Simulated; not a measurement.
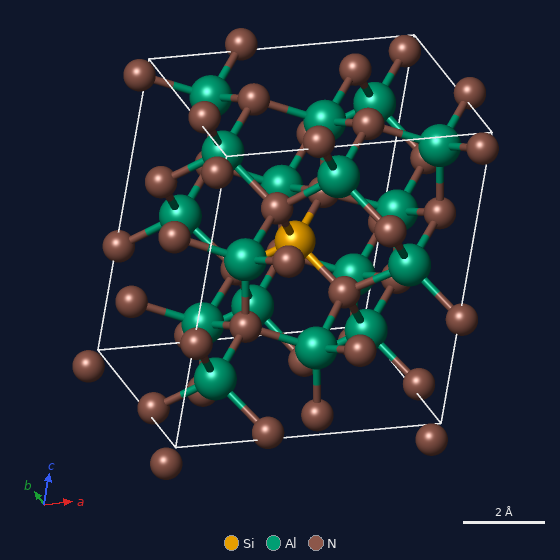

The image is a ball-and-stick drawing of a crystal, viewed from a general direction. One supercell is framed, with atoms on its boundary repeated. The host is AlN, in a cell of 36 sites, and the cell carries a charge of +1.

Question: Find the defect and describe its site.

Answer: Silicon on an aluminium site (a substitutional impurity). It is bonded to four N in a tetrahedral arrangement at about 1.8 Å.

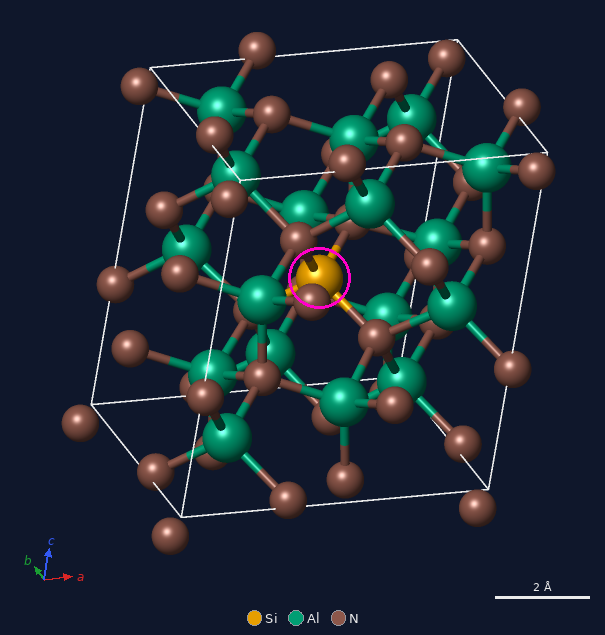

The same cell with a ring at the defect's site.

The atoms were relaxed in the host's cell with the program, DFT PBE, scalar-relativistic, plane waves, PAW.

The PBE relaxation behind this (36 atoms in its input) took 5.6 s (wall time) on 8 threads of Intel Xeon Platinum 8488C (Sapphire Rapids), with a peak memory of 0.81 GiB. The machine was shared, and the program was a development build.
